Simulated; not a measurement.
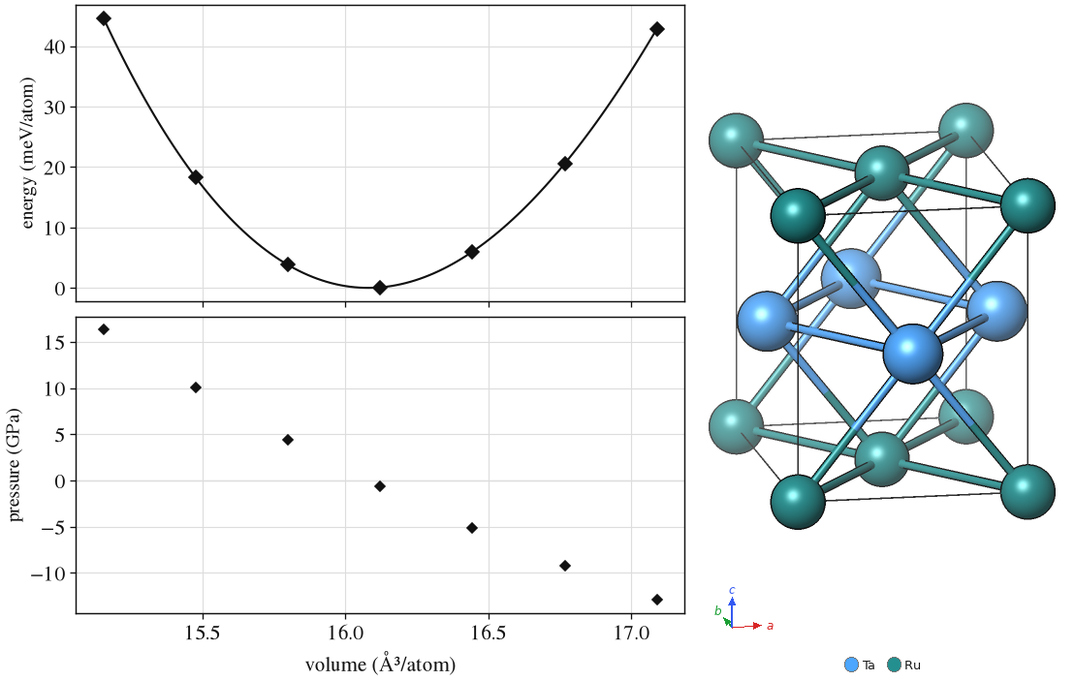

The figure shows the energy and pressure against volume for TaRu, space group Cmmm (No. 65). The conventional cell is drawn beside the plot.

Structure:
```
CELL_PARAMETERS angstrom
1.65412 -2.34161 0.00000
1.65412 2.34161 0.00000
0.00000 0.00000 4.16242
ATOMIC_POSITIONS crystal
Ta 0.50000 0.50000 0.50000
Ru 0.00000 0.00000 0.00000
```

Computed with an electronic-structure code: plane-wave DFT, no spin polarisation; energies at scaled volumes of the given cell, shape and fractions fixed, counted from the fit's minimum, third-order Birch-Murnaghan fit. Level: PBE.

| setting | value |
| --- | --- |
| k mesh | 10×10×7 |
| occupations | Fermi–Dirac |
| smearing width | 0.05 eV |
| potentials | built-in PAW |
| wave cutoff | 420 eV |
| density cutoff | 1680 eV |

Q: What equilibrium volume and bulk modulus follow from the curve?

A: A third-order Birch–Murnaghan fit gives V0 = 16.08 Å³/atom, B0 = 242 GPa and B′ = 4.4.

Q: How does the pressure vary with volume?

A: It falls from 16.30 GPa at volume 15.15 Å³/atom to −12.88 GPa at 17.09 Å³/atom, and changes sign near 16.08 Å³/atom.

Caveats: shape and atomic fractions are frozen while scaling, which makes layered, chain and framework solids too stiff.

Cost: the PBE equation of state behind this (2 atoms in its input) needed 14 s on 2 threads of Arm Neoverse V1. The host was shared, so the time is rough. The program was a development build.
